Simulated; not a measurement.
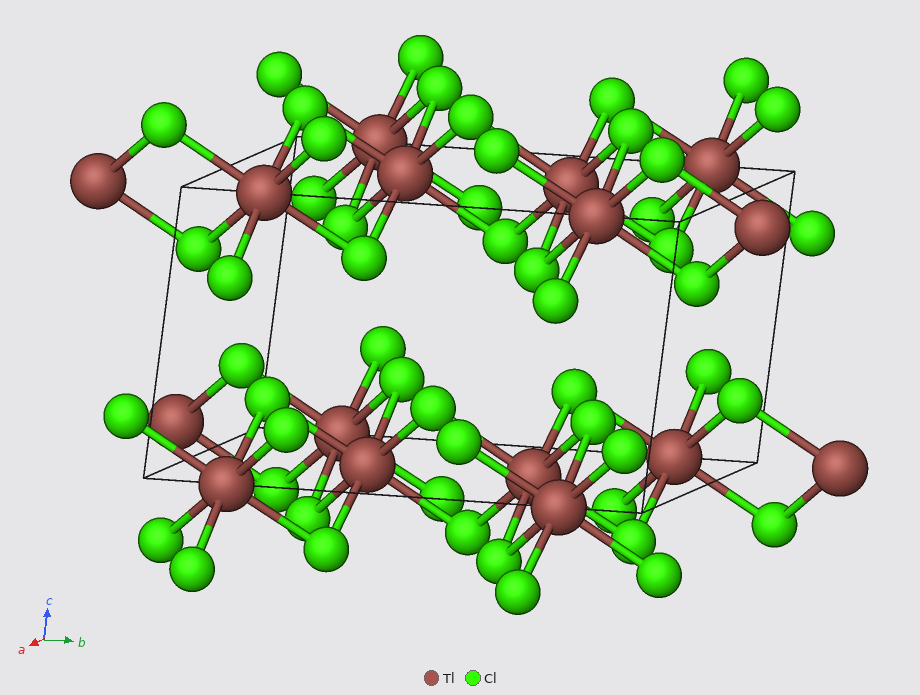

Shown here is a ball-and-stick view of the crystal, taken slightly off an axis. The outline marks the conventional unit cell. Periodic images bonded to atoms of the box are shown as well.

TlCl₃, space group C2/m (No. 12), a = 6.577 Å, b = 11.379 Å, c = 6.293 Å, α = 90.00°, β = 109.98°, γ = 90.00°. Starting structure: a structure listed in the Materials Project. Earlier steps of the study, as a rule a relaxation of our own, may have changed the cell and positions, so they can lie some per cent off the listed ones. It was the input of a calculation with the program.

This one geometry was computed with an electronic-structure code (DFT, plane waves, PAW) at five levels of theory: HSE06, PBE, PBE with spin-orbit coupling, PBE0 and r2SCAN.

> Which level gives the highest pressure at this volume, and what does that say about its equilibrium volume?

Highest: PBE (2.6 GPa) and PBE with spin-orbit coupling (2.3 GPa), which points to the largest equilibrium volume. Lowest, with the smallest volume: HSE06 (0.4 GPa), PBE0 (0.3 GPa) and r2SCAN (0.8 GPa). Levels within 0.5 GPa of each other can't be told apart.

> How does the band gap change with the level of theory?

PBE: a gap of 2.18 eV, indirect; PBE with spin-orbit coupling: a gap of 2.18 eV, indirect; r2SCAN: a gap of 2.56 eV, indirect; HSE06: a gap of 3.30 eV, indirect; PBE0: a gap of 4.02 eV, indirect.

> Collect the results in a table.

| level | cutoff (eV) | k-mesh of the run's cell | gap (eV) | pressure (GPa) |
| --- | --- | --- | --- | --- |
| HSE06 | 420 | 4×4×4 | 3.30 | 0.4 |
| PBE | 420 | 6×6×4 | 2.18 | 2.6 |
| PBE with spin-orbit coupling | 420 | 6×6×4 | 2.18 | 2.3 |
| PBE0 | 420 | 4×4×4 | 4.02 | 0.3 |
| r2SCAN | 500 | 6×6×4 | 2.56 | 0.8 |

Gaps are taken on the k-mesh, the band path or extra points of each run.

Timing: 5 timed runs behind this (inputs of 8 atoms) took 7.5 s to 2.8 min of wall time each (median 64 s), on 4 threads of Arm Neoverse V2. For example: PBE band structure, 7.5 s; r2SCAN single point, 14 s; HSE06 single point, 2.8 min; PBE0 single point, 2.8 min. Launch command: `dft run input.yaml --threads 4 --pin off --max-ram 5529MiB --backend cpu --events-out ev --progress --plain --runs-dir out`. The times give a sense of scale, and aren't a controlled comparison. The hosts were shared with other jobs. The program was a development build.
